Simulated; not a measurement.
## Sr: one change and its effect

System: Sr (Im-3m, 2 atoms in the cell).
Method of the first run: DFT PBEsol, scalar-relativistic, plane waves, PAW, no spin polarisation.

The structure derives from an entry of the Crystallography Open Database. Text and figures count atoms from 1; the logs count them from 0 in places.

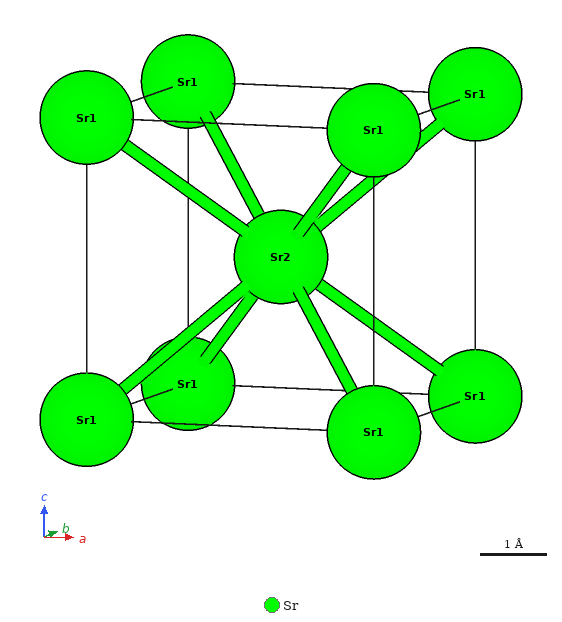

Figure 1. The structure (ball-and-stick view of the cell of the calculation, seen slightly off an axis; atoms are numbered from 1 in the order of the input). An atom can appear more than once, as a periodic image. Near neighbours in the periodic cell (some may lie outside the picture): Sr has 8 Sr at 4.04 Å.

## The input, the first run
```yaml
crystal:
  lattice:
    - [4.6699047934, 0.0, 0.0]
    - [0.0, 4.6699047934, 0.0]
    - [0.0, 0.0, 4.6699047934]
  atoms:
    - { symbol: Sr, position: [0.0, 0.0, 0.0] }
    - { symbol: Sr, position: [0.5, 0.5, 0.5] }
basis:
  ecutwfc: 420
kpoints:
  mp_grid: { grid: [12, 12, 12] }
hamiltonian:
  xc: pbesol
scf:
  occupations: { method: gaussian, width: 0.1 }
output:
  forces: true
  stress: true
  eigenvalues: true
```

Command:
```bash
dft run input.yaml --threads 1 --pin off --max-ram 2560MiB --backend cpu --events-out ev --progress --plain --runs-dir out
```

Hardware: 1 thread of AMD EPYC (Zen 5), 16 GiB of memory available, shared host.

## Output, shortened to warnings, some set-up lines, iterations and results (the first run)
```
Basis set: ecut = 420 eV, 1935 PW (Γ), exchange–correlation on 64×64×64 points (8 copies of the dense FFT grid, shifted against one another)
Symmetry: 96 space group operations
k-points: 84 of 1728
Initial density: superposition of atomic densities (neutral atoms: chi_scale 0, normalization atom), corrected by the library's trained network
[...]
SCF iter   1: F=—  HF=-6984.426617 eV  |F-HF|=—  |Δ(HF+E_count)|=         —  Δρ=1.51e-3  dr2=1.50e-3  ethr=1.77e-3  ⟨swp⟩=8.0  Hψ=8309  notcnv=0
SCF iter   2: F=—  HF=-6984.427540 eV  |F-HF|=—  |Δ(HF+E_count)|=   9.23e-4  Δρ=7.10e-4  dr2=4.08e-4  ethr=7.49e-6  ⟨swp⟩=3.0  Hψ=2930  notcnv=0
SCF iter   3: F=—  HF=-6984.427568 eV  |F-HF|=—  |Δ(HF+E_count)|=   2.81e-5  Δρ=1.60e-4  dr2=2.20e-5  ethr=2.04e-6  ⟨swp⟩=2.6  Hψ=1952  notcnv=0
SCF iter   4: F=—  HF=-6984.427541 eV  |F-HF|=—  |Δ(HF+E_count)|=   2.68e-5  Δρ=4.41e-5  dr2=2.25e-6  ethr=1.10e-7  ⟨swp⟩=2.5  Hψ=1669  notcnv=0
SCF iter   5: F=-6984.427541 eV  HF=-6984.427541 eV  |F-HF|=1.03e-8  |Δ(HF+E_count)|=   2.88e-7  Δρ=9.69e-6  dr2=1.00e-7  ethr=1.12e-8  ⟨swp⟩=1.8  Hψ=1293  notcnv=0
SCF iter   6: F=-6984.427541 eV  HF=-6984.427541 eV  |F-HF|=1.09e-9  |Δ(HF+E_count)|=   2.36e-8  Δρ=2.08e-6  dr2=2.97e-9  ethr=5.00e-10  ⟨swp⟩=4.4  Hψ=6791  notcnv=0
SCF 1 converged in 6 iterations: F = -6984.427541 eV  dr2 = 2.97e-9
SCF converged after 6 iterations
Free energy (F): -6984.427541 eV
Harris-Foulkes:  -6984.427541 eV  (|F-HF|=1.09e-9)
Internal energy: -6984.417819 eV  (E = F + TS)
E sigma→0 (E₀):  -6984.422680 eV
Entropy (-TS):   -0.009722 eV (-4.861 meV/atom)
Fermi energy:    5.510776 eV
--- Per-component energies (eV) ---
  E_band       = -260.148506
  E_kinetic    = 483.939071
  E_local      = -1501.497104  (includes V_loc(G=0)·N_el)
  E_nonlocal   = 408.519589
  E_hartree    = 375.047107
  E_xc         = -339.393494
  E_vxc        = -317.815723  (∫ρ·V_xc dr)
  E_paw        = -5289.144510  (= ΣΔE_a)
  E_vpaw       = -83.387940  (= ΣTr[D̂ρ^β])
  E_aug_tail   = -0.000003  (compensation charges beyond the density's cutoff)
  E_ewald      = -1122.157170
  E_core_change = 0.268695  (= ΣΔE_core)
  E_smearing   = -0.009722  (= −TS)
  E_closure    = -0.000000  (closes the sum)
  Σ components = -6984.427541   (vs F -6984.427541, Δ=0.00e0)
--- Forces (eV/Å), atoms counted from 1 ---
  atom   1  Sr    -0.00000000     0.00000000     0.00000000
  atom   2  Sr    -0.00000000     0.00000000     0.00000000
  max |Σ_I F_I| component: 9.04e-31 eV/Å
--- Stress (GPa, compression-positive) ---
        0.021120      -0.000000       0.000000
        0.000000       0.021120      -0.000000
        0.000000       0.000000       0.021120
  P = ⅓ Tr σ = 0.0211 GPa (0.211 kbar)
```

The second run used a changed input.

## The two runs side by side

| quantity | the first run | the second run |
| --- | --- | --- |
| outcome | converged | converged |
| free energy per atom (eV) | −3492.2138 | −3492.2133 |
| energy per atom, smearing taken to zero (eV) | −3492.2113 | −3492.2109 |
| gap on the mesh (eV) | 0.00 | 0.00 |
| pressure (GPa) | 0.02 | −0.16 |
| volume per atom (Å³) | 50.92 | 51.68 |
| largest force (eV/Å) | 0.000 | 0.000 |
| SCF iterations | 6 | 6 |
| irreducible k-points | 84 | 196 |
| plane waves at Γ | 1935 | 2015 |
| wall time (shared host) | 1.9 s | 4.3 s |

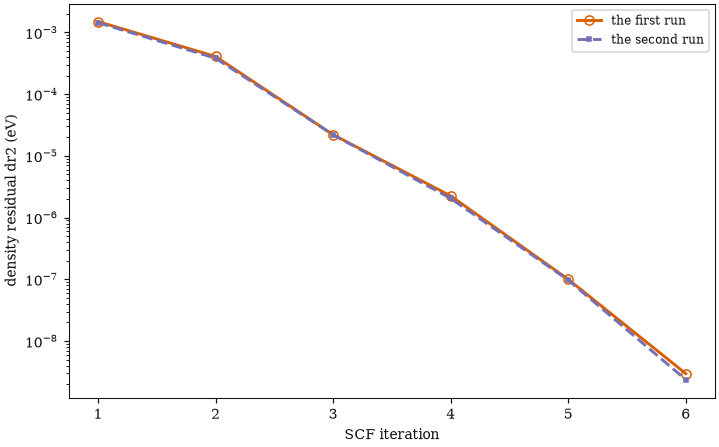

Figure 2. Convergence of the two runs: density residual dr2 against the SCF iteration. The first run takes 6 iterations in all, and the second run takes 6.

What was changed in the input?

The change (lines with − go, lines with + come):
```diff
-    - [0.0, 0.0, 4.6699047934]
+    - [0.0, 0.0, 4.7399533653]
```

With the same functional and potentials, the second run lies 0.43 meV per atom higher. The pressure goes from 0.02 to −0.16 GPa. The volume per atom goes from 50.92 to 51.68 Å³. The number of SCF iterations is the same. The irreducible k-points go from 84 to 196. The plane waves at Γ go from 1935 to 2015.

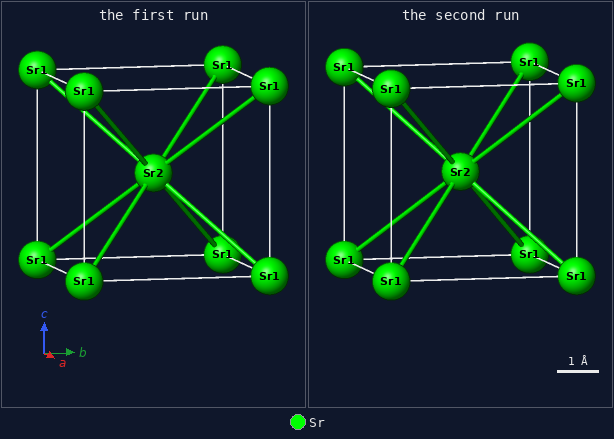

Figure 3. The two input geometries at one scale (ball-and-stick view of the cell of the calculation, seen slightly off an axis). No atom moves by more than 0.005 Å relative to the cell. The volume changes by +1.5 %, with a = b stay at 4.670 Å, c 4.670 → 4.740 Å (+1.5 %). Among the contacts that change: Sr1–Sr2 4.044 → 4.065 Å.

## Output, shortened to warnings, some set-up lines, iterations and results (the second run)
```
Basis set: ecut = 420 eV, 2015 PW (Γ), exchange–correlation on 64×64×64 points (8 copies of the dense FFT grid, shifted against one another)
Symmetry: 32 space group operations
k-points: 196 of 1728
Initial density: superposition of atomic densities (neutral atoms: chi_scale 0, normalization atom), corrected by the library's trained network
[...]
SCF iter   1: F=—  HF=-6984.425649 eV  |F-HF|=—  |Δ(HF+E_count)|=         —  Δρ=1.49e-3  dr2=1.44e-3  ethr=1.77e-3  ⟨swp⟩=8.0  Hψ=19389  notcnv=0
SCF iter   2: F=—  HF=-6984.426659 eV  |F-HF|=—  |Δ(HF+E_count)|=   1.01e-3  Δρ=6.95e-4  dr2=3.82e-4  ethr=7.22e-6  ⟨swp⟩=3.1  Hψ=7091  notcnv=0
SCF iter   3: F=—  HF=-6984.426704 eV  |F-HF|=—  |Δ(HF+E_count)|=   4.45e-5  Δρ=1.58e-4  dr2=2.19e-5  ethr=1.91e-6  ⟨swp⟩=2.8  Hψ=4610  notcnv=0
SCF iter   4: F=—  HF=-6984.426679 eV  |F-HF|=—  |Δ(HF+E_count)|=   2.45e-5  Δρ=4.17e-5  dr2=2.05e-6  ethr=1.09e-7  ⟨swp⟩=2.8  Hψ=4191  notcnv=0
SCF iter   5: F=-6984.426679 eV  HF=-6984.426679 eV  |F-HF|=4.37e-9  |Δ(HF+E_count)|=   1.81e-7  Δρ=8.73e-6  dr2=9.71e-8  ethr=1.02e-8  ⟨swp⟩=1.5  Hψ=2907  notcnv=0
SCF iter   6: F=-6984.426679 eV  HF=-6984.426679 eV  |F-HF|=1.03e-9  |Δ(HF+E_count)|=   2.00e-8  Δρ=1.76e-6  dr2=2.37e-9  ethr=4.85e-10  ⟨swp⟩=4.4  Hψ=15806  notcnv=0
SCF 1 converged in 6 iterations: F = -6984.426679 eV  dr2 = 2.37e-9
SCF converged after 6 iterations
Free energy (F): -6984.426679 eV
Harris-Foulkes:  -6984.426679 eV  (|F-HF|=1.03e-9)
Internal energy: -6984.416726 eV  (E = F + TS)
E sigma→0 (E₀):  -6984.421703 eV
Entropy (-TS):   -0.009953 eV (-4.977 meV/atom)
Fermi energy:    5.409347 eV
--- Per-component energies (eV) ---
  E_band       = -262.744595
  E_kinetic    = 483.660018
  E_local      = -1509.819304  (includes V_loc(G=0)·N_el)
  E_nonlocal   = 408.501209
  E_hartree    = 377.968389
  E_xc         = -339.257521
  E_vxc        = -317.631915  (∫ρ·V_xc dr)
  E_paw        = -5289.140526  (= ΣΔE_a)
  E_vpaw       = -83.391182  (= ΣTr[D̂ρ^β])
  E_aug_tail   = -0.000003  (compensation charges beyond the density's cutoff)
  E_ewald      = -1116.597684
  E_core_change = 0.268695  (= ΣΔE_core)
  E_smearing   = -0.009953  (= −TS)
  E_closure    = -0.000000  (closes the sum)
  Σ components = -6984.426679   (vs F -6984.426679, Δ=0.00e0)
--- Forces (eV/Å), atoms counted from 1 ---
  atom   1  Sr    -0.00000000    -0.00000000     0.00000000
  atom   2  Sr    -0.00000000     0.00000000    -0.00000000
  max |Σ_I F_I| component: 2.37e-30 eV/Å
--- Stress (GPa, compression-positive) ---
       -0.147266       0.000000       0.000000
        0.000000      -0.147266       0.000000
        0.000000       0.000000      -0.197056
  P = ⅓ Tr σ = -0.1639 GPa (-1.639 kbar)
```
